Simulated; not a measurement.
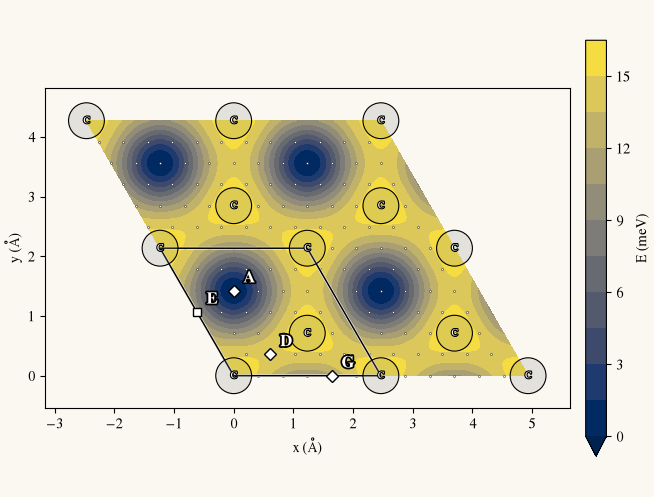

CO on a two-dimensional sheet of C (8 atoms of substrate and one adsorbate in a 2 × 2 cell). 
- CO is moved over the surface cell; relaxed at each place: the height of the adsorbate's atoms; substrate rigid; the origin of the map has the adsorbate above C1.
- Places are given modulo a cell vector. The map is drawn in real space over the plane of the surface.
- The grid has 6 × 6 points; 7 points were computed and 29 follow by symmetry.
- Places are given in fractions of the 1 × 1 surface cell.
- Energies: meV, counted from the lowest grid point.
- All numbers below come from an electronic-structure code, DFT PBE+D3(BJ), scalar-relativistic, plane waves, PAW. Settings: cutoff 420 eV, k-mesh 6×6×1, gaussian smearing 0.1 eV, no spin polarisation.

The picture shows filled contours, dots at the grid points, labelled circles for the atoms of the top layer, the outline of one cell of the 2 × 2 shown, lettered points. Between grid points the surface is interpolated.

Is E the lowest point of the computed grid?

Answer. No. E lies 10.2 meV above the lowest grid point, which is at a sixfold hollow, (2/6, 4/6) of the cell vectors.

What kind of point is each of A, D, E, G: minimum, saddle, maximum or slope?

Answer. A: minimum; D: saddle point; E: on a slope; G: on a slope. (In these two coordinates alone; a stationary point may lie a little off the grid point.)

Rank the lettered points by energy, lowest first.

Answer. A (0.0 meV), E (10.2 meV), G (11.7 meV), D (14.7 meV).

PAW datasets: the set soft_1.

Time and hardware: the run behind this (10 atoms in its input) took 16 min of wall time on one thread of Arm Neoverse V1. Command: `dft run input.yaml --threads 1 --pin off --max-ram 3072MiB --backend cpu --events-out ev --progress --plain --runs-dir out`. The host was shared, so the time is rough. The program was a development build.
